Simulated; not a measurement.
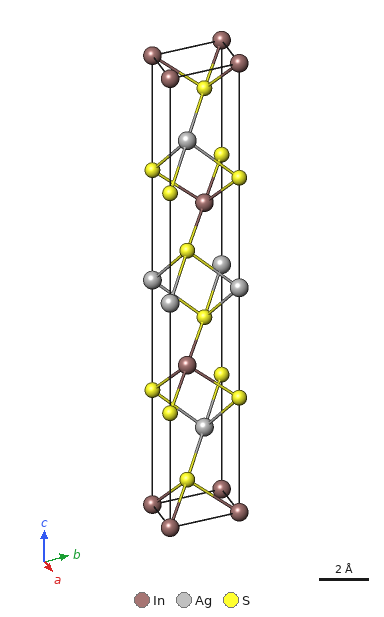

We look at a ball-and-stick model of the crystal slightly off an axis. The wireframe shows the conventional unit cell.

InAgS₂, space group R-3m (No. 166), a = 3.82 Å, b = 3.82 Å, c = 19.33 Å, α = 90.00°, β = 90.00°, γ = 120.00°.

Setup: unnamed code, DFT PBE, scalar-relativistic, plane waves, PAW; 420 eV cutoff, k-points about 0.16 Å⁻¹ apart, Gaussian smearing of 0.01 eV, no spin polarisation.

Does it come out as a metal, or with a gap?

Answer. A semiconductor at this level, with a gap of 0.11 eV on the k-mesh (the true edges may lie between mesh points, so the gap can be somewhat smaller).

Starting structure: a structure as deposited in the Crystallography Open Database. Atoms and cell were optimised with the program, DFT PBE, scalar-relativistic, plane waves, PAW.

Run time: the PBE cell relaxation behind this (4 atoms in its input) needed 47 s (wall time) on one thread (processor not recorded). The program was a development build.
